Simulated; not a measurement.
## AlCu$_{3}$: one change and its effect

System: AlCu$_{3}$ (Pm, 8 atoms in the cell).
Method of run 1: DFT PBEsol, scalar-relativistic, plane waves, PAW, no spin polarisation.

The structure derives from a Materials Project entry. Text and figures count atoms from 1; the logs count them from 0 in places.

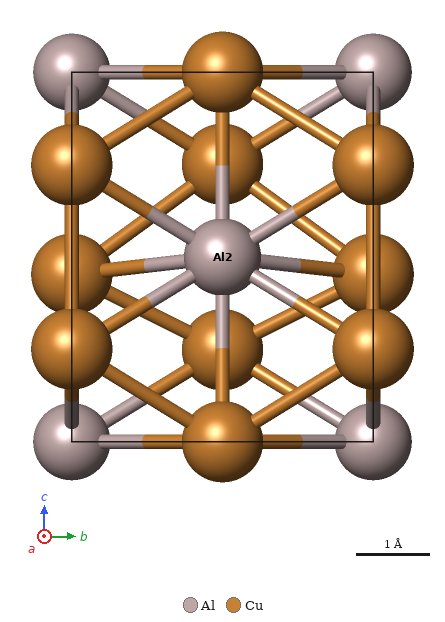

**Figure 1.** The structure (ball-and-stick view of the cell of the calculation, set on other vectors, along the a axis; atoms are numbered from 1 in the order of the input). An atom can appear more than once, as a periodic image. Near neighbours in the periodic cell (some may lie outside the picture): Al has 12 Cu at 2.32 to 2.80 Å; Cu has 4 Al at 2.32 to 2.80 Å and 8 Cu at 2.45 to 2.72 Å.

**Input file, run 1**
```yaml
crystal:
  lattice:
    - [4.1756408327, 0.0, 0.0]
    - [0.0, 5.1183211522, 0.0]
    - [0.0, 0.0, 4.4727201824]
  atoms:
    - { symbol: Al, position: [0.0, 0.0, 0.664228416] }
    - { symbol: Al, position: [0.5, 0.5, 0.335771584] }
    - { symbol: Cu, position: [0.0, 0.5468903754, 0.6680840759] }
    - { symbol: Cu, position: [0.5, 0.0, 0.3319159241] }
    - { symbol: Cu, position: [0.0, 0.251018889, 0.1639074279] }
    - { symbol: Cu, position: [0.0, 0.748981111, 0.1639074279] }
    - { symbol: Cu, position: [0.5, 0.248981111, 0.8360925721] }
    - { symbol: Cu, position: [0.5, 0.751018889, 0.8360925721] }
basis:
  ecutwfc: 420
kpoints:
  mp_grid: { grid: [10, 8, 10] }
hamiltonian:
  xc: pbesol
scf:
  occupations: { method: gaussian, width: 0.15 }
output:
  forces: true
  stress: true
  eigenvalues: true
```

Command:
```bash
dft run input.yaml --threads 2 --pin off --max-ram 5120MiB --backend cpu --events-out ev --progress --plain --runs-dir out
```

Hardware: 2 threads of Intel Xeon @ 2.90GHz (Ice Lake), 32 GiB of memory available, shared host.

**Output, shortened to warnings, some set-up lines, iterations and results (run 1)**
```
Basis set: ecut = 420 eV, 1859 PW (Γ), exchange–correlation on 60×72×60 points (8 copies of the dense FFT grid, shifted against one another)
Symmetry: 2 space group operations
k-points: 252 of 800 (time reversal used)
Initial density: superposition of atomic densities (neutral atoms: chi_scale 0, normalization atom), corrected by the library's trained network
[...]
SCF iter   1: F=—  HF=-40583.196244 eV  |F-HF|=—  |Δ(HF+E_count)|=         —  Δρ=1.54e-2  dr2=1.13e-1  ethr=1.77e-3  ⟨swp⟩=5.3  Hψ=65950  notcnv=0  defer=163
SCF iter   2: F=—  HF=-40583.170468 eV  |F-HF|=—  |Δ(HF+E_count)|=   2.58e-2  Δρ=1.40e-3  dr2=1.39e-3  ethr=9.45e-5  ⟨swp⟩=2.0  Hψ=30491  notcnv=0  defer=414
SCF iter   3: F=—  HF=-40583.169267 eV  |F-HF|=—  |Δ(HF+E_count)|=   1.20e-3  Δρ=1.69e-3  dr2=1.69e-3  ethr=1.16e-6  ⟨swp⟩=2.0  Hψ=30535  notcnv=0  defer=414
SCF iter   4: F=—  HF=-40583.168751 eV  |F-HF|=—  |Δ(HF+E_count)|=   5.15e-4  Δρ=6.06e-4  dr2=2.58e-4  ethr=1.16e-6  ⟨swp⟩=2.8  Hψ=26465  notcnv=0  defer=414
SCF iter   5: F=—  HF=-40583.168686 eV  |F-HF|=—  |Δ(HF+E_count)|=   6.54e-5  Δρ=2.28e-4  dr2=5.00e-5  ethr=2.15e-7  ⟨swp⟩=2.2  Hψ=25339  notcnv=0  defer=414
SCF iter   6: F=—  HF=-40583.168626 eV  |F-HF|=—  |Δ(HF+E_count)|=   6.01e-5  Δρ=1.04e-4  dr2=8.93e-6  ethr=4.16e-8  ⟨swp⟩=2.0  Hψ=30530  notcnv=0  defer=414
SCF iter   7: F=—  HF=-40583.168623 eV  |F-HF|=—  |Δ(HF+E_count)|=   2.65e-6  Δρ=1.56e-5  dr2=4.00e-7  ethr=7.44e-9  ⟨swp⟩=2.1  Hψ=29159  notcnv=0  defer=414
SCF iter   8: F=-40583.168623 eV  HF=-40583.168623 eV  |F-HF|=1.19e-8  |Δ(HF+E_count)|=   7.79e-8  Δρ=5.20e-6  dr2=2.07e-8  ethr=8.33e-11  ⟨swp⟩=8.4  Hψ=77760  notcnv=0
SCF 1 converged in 8 iterations: F = -40583.168623 eV  dr2 = 2.07e-8
SCF converged after 8 iterations
Free energy (F): -40583.168623 eV
Harris-Foulkes:  -40583.168623 eV  (|F-HF|=1.19e-8)
Internal energy: -40583.140016 eV  (E = F + TS)
E sigma→0 (E₀):  -40583.154320 eV
Entropy (-TS):   -0.028607 eV (-3.576 meV/atom)
Fermi energy:    15.419650 eV
--- Per-component energies (eV) ---
  E_band       = -2303.948703
  E_kinetic    = 1853.772767
  E_local      = -27844.930687  (includes V_loc(G=0)·N_el)
  E_nonlocal   = 2358.936148
  E_hartree    = 12386.921790
  E_xc         = -618.848645
  E_vxc        = -758.446421  (∫ρ·V_xc dr)
  E_paw        = -10658.350119  (= ΣΔE_a)
  E_vpaw       = -2687.121831  (= ΣTr[D̂ρ^β])
  E_aug_tail   = 0.001546  (compensation charges beyond the density's cutoff)
  E_ewald      = -18061.918308
  E_core_change = 1.275491  (= ΣΔE_core)
  E_smearing   = -0.028607  (= −TS)
  E_closure    = 0.000000  (closes the sum)
  Σ components = -40583.168623   (vs F -40583.168623, Δ=0.00e0)
--- Forces (eV/Å), atoms counted from 1 ---
  atom   1  Al     0.00000000     1.09986624     0.00979359
  atom   2  Al     0.00000000    -0.09087139     0.01262586
  atom   3  Cu     0.00000000    -1.82828626    -0.11283313
  atom   4  Cu     0.00000000     0.09694985     0.00188618
  atom   5  Cu     0.00000000     0.16945977    -0.03596286
  atom   6  Cu     0.00000000     0.20120339     0.04714129
  atom   7  Cu     0.00000000     0.15631671    -0.06886102
  atom   8  Cu     0.00000000     0.19534721     0.14621715
  max |Σ_I F_I| component: 1.45e-5 eV/Å
--- Stress (GPa, compression-positive) ---
        0.680697       0.000000       0.000000
        0.000000       2.276408       0.936892
        0.000000       0.936892       0.674954
  P = ⅓ Tr σ = 1.2107 GPa (12.107 kbar)
```

Run 2 used a changed input.

**The two runs side by side**

| quantity | run 1 | run 2 |
| --- | --- | --- |
| outcome | converged | converged |
| free energy per atom (eV) | −5072.8961 | −5072.8803 |
| energy per atom, smearing taken to zero (eV) | −5072.8943 | −5072.8785 |
| gap on the mesh (eV) | 0.00 | 0.00 |
| pressure (GPa) | 1.21 | 1.91 |
| largest force (eV/Å) | 1.832 | 2.393 |
| SCF iterations | 8 | 8 |
| irreducible k-points | 252 | 252 |
| plane waves at Γ | 1859 | 1859 |
| wall time (shared host) | 1.7 min | 1.7 min |

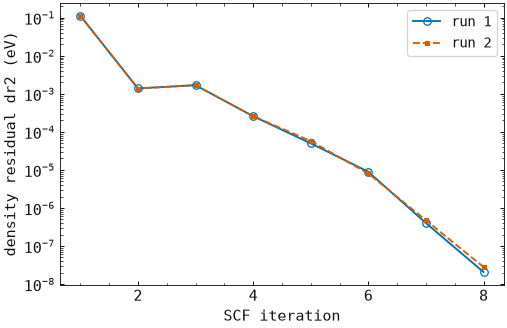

**Figure 2.** Convergence of the two runs: density residual dr2 against the SCF iteration. Run 1 takes 8 iterations in all, and run 2 takes 8.

Which change of the input explains these differences?

The change (lines with − go, lines with + come):
```diff
-    - { symbol: Cu, position: [0.0, 0.5468903754, 0.6680840759] }
+    - { symbol: Cu, position: [0.0, 0.4413870308, 0.6680840759] }
```

With the same functional and potentials, run 2 lies 15.8 meV per atom higher. The pressure goes from 1.21 to 1.91 GPa. The largest force goes from 1.832 to 2.393 eV/Å. The number of SCF iterations is the same.

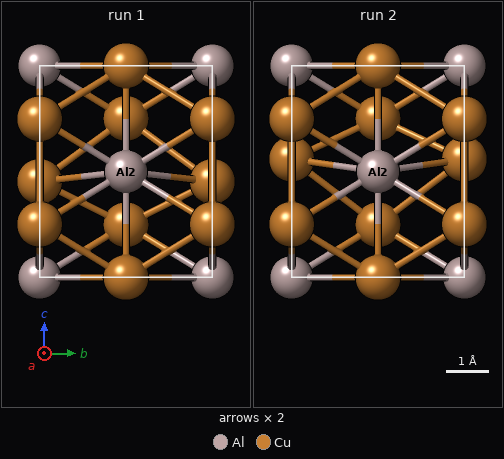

**Figure 3.** The two input geometries at one scale (ball-and-stick view of the cell of the calculation, set on other vectors, along the a axis). The teal arrows on the first give the shifts of the atoms relative to the cell, magnified 2 times. A Cu atom moves most: 0.54 Å. Al stays in place. The cell doesn't change. Among the contacts that change: Al–Cu 2.319 → 2.859 Å, Al–Cu 2.799 → 2.259 Å, Cu–Cu 2.453 → 2.727 Å, Cu–Cu 2.481 → 2.750 Å.

**Output, shortened to warnings, some set-up lines, iterations and results (run 2)**
```
Basis set: ecut = 420 eV, 1859 PW (Γ), exchange–correlation on 60×72×60 points (8 copies of the dense FFT grid, shifted against one another)
Symmetry: 2 space group operations
k-points: 252 of 800 (time reversal used)
Initial density: superposition of atomic densities (neutral atoms: chi_scale 0, normalization atom), corrected by the library's trained network
[...]
SCF iter   1: F=—  HF=-40583.069935 eV  |F-HF|=—  |Δ(HF+E_count)|=         —  Δρ=1.53e-2  dr2=1.13e-1  ethr=1.77e-3  ⟨swp⟩=5.3  Hψ=66011  notcnv=0  defer=164
SCF iter   2: F=—  HF=-40583.044321 eV  |F-HF|=—  |Δ(HF+E_count)|=   2.56e-2  Δρ=1.40e-3  dr2=1.38e-3  ethr=9.38e-5  ⟨swp⟩=2.0  Hψ=30497  notcnv=0  defer=399
SCF iter   3: F=—  HF=-40583.043131 eV  |F-HF|=—  |Δ(HF+E_count)|=   1.19e-3  Δρ=1.68e-3  dr2=1.68e-3  ethr=1.15e-6  ⟨swp⟩=2.0  Hψ=30569  notcnv=0  defer=399
SCF iter   4: F=—  HF=-40583.042622 eV  |F-HF|=—  |Δ(HF+E_count)|=   5.10e-4  Δρ=6.10e-4  dr2=2.59e-4  ethr=1.15e-6  ⟨swp⟩=2.8  Hψ=26609  notcnv=0  defer=399
SCF iter   5: F=—  HF=-40583.042555 eV  |F-HF|=—  |Δ(HF+E_count)|=   6.67e-5  Δρ=2.50e-4  dr2=5.74e-5  ethr=2.16e-7  ⟨swp⟩=2.1  Hψ=25377  notcnv=0  defer=399
SCF iter   6: F=—  HF=-40583.042490 eV  |F-HF|=—  |Δ(HF+E_count)|=   6.51e-5  Δρ=8.57e-5  dr2=8.06e-6  ethr=4.78e-8  ⟨swp⟩=2.0  Hψ=30576  notcnv=0  defer=399
SCF iter   7: F=—  HF=-40583.042488 eV  |F-HF|=—  |Δ(HF+E_count)|=   1.95e-6  Δρ=1.55e-5  dr2=4.75e-7  ethr=6.72e-9  ⟨swp⟩=2.0  Hψ=26053  notcnv=0  defer=399
SCF iter   8: F=-40583.042488 eV  HF=-40583.042488 eV  |F-HF|=2.27e-8  |Δ(HF+E_count)|=   1.19e-7  Δρ=5.87e-6  dr2=2.80e-8  ethr=8.33e-11  ⟨swp⟩=8.4  Hψ=79185  notcnv=0
SCF 1 converged in 8 iterations: F = -40583.042488 eV  dr2 = 2.80e-8
SCF converged after 8 iterations
Free energy (F): -40583.042488 eV
Harris-Foulkes:  -40583.042488 eV  (|F-HF|=2.27e-8)
Internal energy: -40583.013752 eV  (E = F + TS)
E sigma→0 (E₀):  -40583.028120 eV
Entropy (-TS):   -0.028736 eV (-3.592 meV/atom)
Fermi energy:    15.421194 eV
--- Per-component energies (eV) ---
  E_band       = -2304.813824
  E_kinetic    = 1854.164463
  E_local      = -27874.746085  (includes V_loc(G=0)·N_el)
  E_nonlocal   = 2359.168535
  E_hartree    = 12401.244356
  E_xc         = -618.969425
  E_vxc        = -758.601235  (∫ρ·V_xc dr)
  E_paw        = -10658.456252  (= ΣΔE_a)
  E_vpaw       = -2687.284360  (= ΣTr[D̂ρ^β])
  E_aug_tail   = 0.001557  (compensation charges beyond the density's cutoff)
  E_ewald      = -18046.696392
  E_core_change = 1.275491  (= ΣΔE_core)
  E_smearing   = -0.028736  (= −TS)
  E_closure    = 0.000000  (closes the sum)
  Σ components = -40583.042488   (vs F -40583.042488, Δ=0.00e0)
--- Forces (eV/Å), atoms counted from 1 ---
  atom   1  Al     0.00000000    -1.50121967     0.01183734
  atom   2  Al     0.00000000     0.11135067     0.02198807
  atom   3  Cu     0.00000000     2.38712180    -0.17323271
  atom   4  Cu     0.00000000    -0.11879006     0.00298218
  atom   5  Cu     0.00000000    -0.24897822     0.05988317
  atom   6  Cu     0.00000000    -0.20165126    -0.04371172
  atom   7  Cu     0.00000000    -0.24244572     0.19538375
  atom   8  Cu     0.00000000    -0.18537027    -0.07512011
  max |Σ_I F_I| component: 1.73e-5 eV/Å
--- Stress (GPa, compression-positive) ---
        1.071804       0.000000       0.000000
        0.000000       3.475150      -1.140974
        0.000000      -1.140973       1.174251
  P = ⅓ Tr σ = 1.9071 GPa (19.071 kbar)
```
